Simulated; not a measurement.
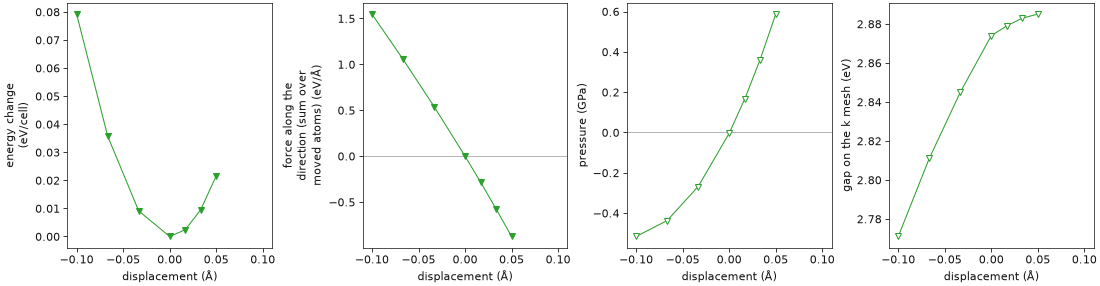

Plotted: energy change, force along the direction (sum over moved atoms), pressure and gap on the k mesh against displacement for Ta₂O₅, space group C2 (No. 5).

Starting cell:
```xyz
7
Lattice="3.0141 -2.5646 0.0081 3.0141 2.5646 0.0081 -2.7406 0.0000 5.0749" Properties=species:S:1:pos:R:3 pbc="T T T"
Ta    0.3443   -0.1931    1.4940
Ta    2.9432   -0.1931    3.5971
O     0.7862   -1.0676    3.2945
O    -1.5743   -0.3144    4.8730
O     1.6438    1.1447    2.5455
O     4.8619   -0.3144    0.2181
O     2.5013   -1.0676    1.7965
```

Calculation: one atom of a crystal moved along a line, all else fixed, by plane-wave density functional theory with PAW datasets, free energies less that of the undisturbed cell, pressure positive in compression; scalar-relativistic. Level: r2SCAN, no spin polarisation.

wave cutoff 500 eV; k mesh 6×6×6; occupations Gaussian; smearing width 0.05 eV; k shift (0, 0, 0) (mesh steps); start relaxed; moved atom 5; direction (−0.6069, −0.6248, −0.4911) (Cartesian unit vector).

The points at displacement 0.0667 Å, 0.0833 Å and 0.1000 Å are left out of the plot. What values does the calculation give there?

```tsv
displacement (Å)	energy change (eV/cell)	force along the direction (sum over moved atoms) (eV/Å)	pressure (GPa)	gap on the k mesh (eV)
0.0667	0.0388	-1.19	0.840	2.887
0.0833	0.0611	-1.51	1.122	2.887
0.1000	0.0891	-1.84	1.436	2.887
```

Run times: 10 of the runs behind this (r2SCAN single point; inputs of 7 atoms) took 7.6 to 14 s of wall time each (median 14 s), on 2 threads of Intel Xeon 6975P-C (Granite Rapids). Launch command: `dft run input.yaml --threads 2 --pin off --max-ram 5120MiB --backend cpu --events-out ev --progress --plain --runs-dir out`. The hosts were shared, and the program was a development build.
